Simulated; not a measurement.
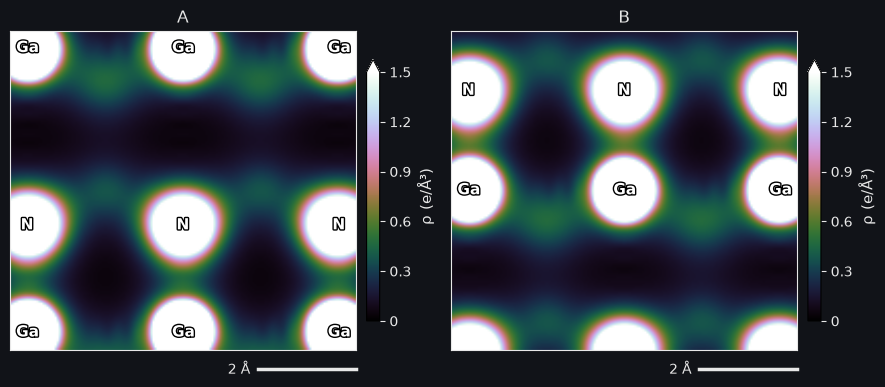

GaN. The valence charge density (pseudo) of two cells that differ in size and shape, on the (100) plane of each (indices in the axes of the calculation cell), at one length scale and on one colour scale; one has 11.8 and the other 12.7 Å³ an atom.

Level of theory: DFT PBEsol, scalar-relativistic, plane waves, PAW.

Core electrons are frozen (PAW), and the valence fields are smoothed inside the atomic spheres.

The larger cell:

```
Ga N
1.0
     3.18246    0.00000    0.00000
    -1.59123    2.75609    0.00000
     0.00000    0.00000    5.80740
Ga N
2 2
Direct
  0.33333 0.66667 0.99919
  0.66667 0.33333 0.49919
  0.33333 0.66667 0.37581
  0.66667 0.33333 0.87581
```

The smaller cell: a = 3.182 Å, b = 3.182 Å, c = 5.393 Å, α = 90.00°, β = 90.00°, γ = 120.00°.

**Which is the denser cell? Describe the effect of the change.**

Panel B is the smaller cell, by 7 % in volume. From the larger cell to the smaller, one Ga–N contact goes from 2.19 to 2.03 Å, and the density at its midpoint from 0.47 to 0.65 e/Å³; the pressure goes from −14 to −6 GPa; the Kohn–Sham gap goes from 0.67 eV to 1.5 eV.

Of two timed runs behind this (PBEsol single point; inputs of 4 atoms), the shorter took 5.9 s of wall time and the longer 6.4 s, on one thread of Intel Xeon 6975P-C (Granite Rapids). The hosts were shared, so the times are rough. The program was a development build.
